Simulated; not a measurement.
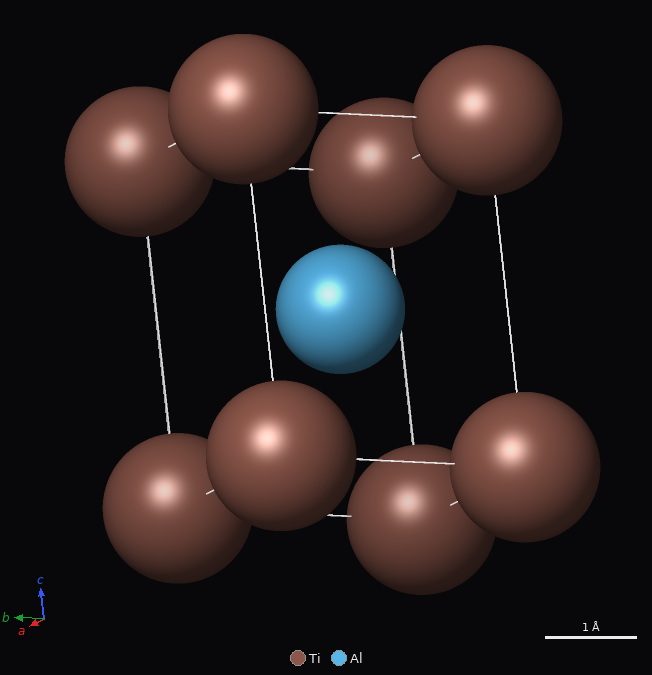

A spheres-only rendering, viewed from a general direction. The parallelepiped is the unit cell.

TiAl, a = 2.98 Å, b = 2.87 Å, c = 3.86 Å, α = 83.35°, β = 94.26°, γ = 87.75°.

All computed values are from DFT PBE, scalar-relativistic, plane waves, PAW. Settings: cutoff 420 eV, a 12×12×8 grid in reciprocal space, Gaussian smearing of 0.15 eV, no spin polarisation.

### How large a gap does the method give, if there is one?

A metal: bands cross the Fermi level.

### Would the cell expand or shrink if it could?

The computed pressure is 2.4 GPa (compressed: it would expand). The stress isn't hydrostatic: its largest component is 13.7 GPa in size.

Its origin is a structure as deposited in the Crystallography Open Database. The cell was then strained or its atoms displaced on purpose. It went into a calculation with the program.

Cost: the PBE single point behind this (2 atoms in its input) took 35 s of wall time on one thread of Intel Xeon at 2.5 GHz (Skylake/Cascade Lake), with a peak memory of 0.58 GiB. The host was shared, and the program was a development build.
